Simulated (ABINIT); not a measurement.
Input of the run:

```
# Datasets: ground state, then fixed potential
ndtset 2

# Pseudopotentials
pp_dirpath "./"
pseudos "Ta.GGA_PBE-JTH.xml, N.GGA_PBE-JTH.xml"

# Structure
acell 3*1.0
rprim
     0.0000000000     4.1787948431     4.1787948431
     4.1787948431     0.0000000000     4.1787948431
     4.1787948431     4.1787948431     0.0000000000
ntypat 2
znucl 73 7
natom 2
typat 1 2
xred
     0.5000000000     0.5000000000     0.5000000000
     0.0000000000     0.0000000000     0.0000000000

# Plane-wave basis
ecut 680.284656 eV
pawecutdg 47.0

# Exchange and correlation
ixc -120135

# Bands and occupations
occopt 3
tsmear 0.00183747

# Spin
nspinor 2
nspden 1
pawspnorb 1

# SCF cycle
nstep 100

# Output
iomode 3
prtwf 0
prteig 0
prtebands 0
enunit 1
prtden1 1

# Dataset 1
kptopt1 4
ngkpt1 10 10 10
nshiftk1 1
shiftk1 0.0 0.0 0.0
nband1 26
tolvrs1 1.0e-9

# Dataset 2: bands along G-X-W-K-G-L-U-W-L-K
iscf2 -2
getden2 1
nband2 34
nbdbuf2 2
tolwfr2 1.0e-12
kptopt2 -9
ndivsm2 6
prteig2 1
prtvol2 -3
kptbounds2
     0.0000000000     0.0000000000     0.0000000000
     0.5000000000     0.0000000000     0.5000000000
     0.5000000000     0.2500000000     0.7500000000
     0.3750000000     0.3750000000     0.7500000000
     0.0000000000     0.0000000000     0.0000000000
     0.5000000000     0.5000000000     0.5000000000
     0.6250000000     0.2500000000     0.6250000000
     0.5000000000     0.2500000000     0.7500000000
     0.5000000000     0.5000000000     0.5000000000
     0.3750000000     0.3750000000     0.7500000000
```

System: rocksalt TaN, space group Fm-3m, 2 atoms in the primitive cell.

ABINIT; AM05, JTH PAW PBE v2.0, spin-orbit coupling, no magnetisation, 10×10×10 k mesh, 680 eV cutoff, Fermi-Dirac smearing of 0.05 eV.

What will the band structure look like? The path is Γ–X–W–K–Γ–L–U–W–L–K.

A metal: 6 spinor bands cross the Fermi level along this path (the two partners of a degenerate pair count as two). Bands cross the Fermi level on every line of the path. At W the nearest levels lie 0.13 eV below and 3.28 eV above the Fermi level.

The PAW data sets were made with another functional. The usual form of TaN is the ε phase (P-62m). Bands are joined in order of energy, so crossings between the computed points show as kinks or gaps.

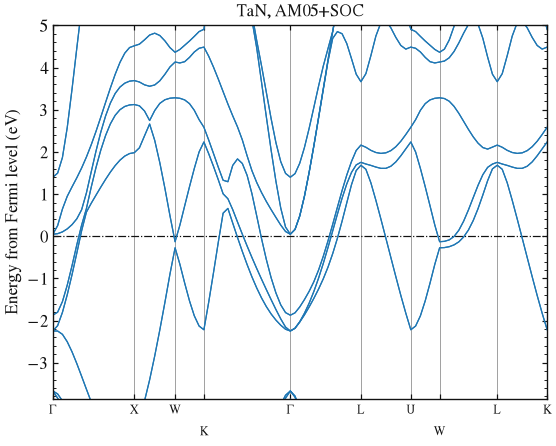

Band structure. Energies are counted from the Fermi level. The path runs straight from each named point to the next.

Run time: the AM05 band structure with spin-orbit coupling behind this (2 atoms in its input) took 5.8 min (wall time) on one thread of Arm Neoverse V2. Command: `abinit run.abi > log 2>&1`. The host was shared with other jobs, which can slow a run.
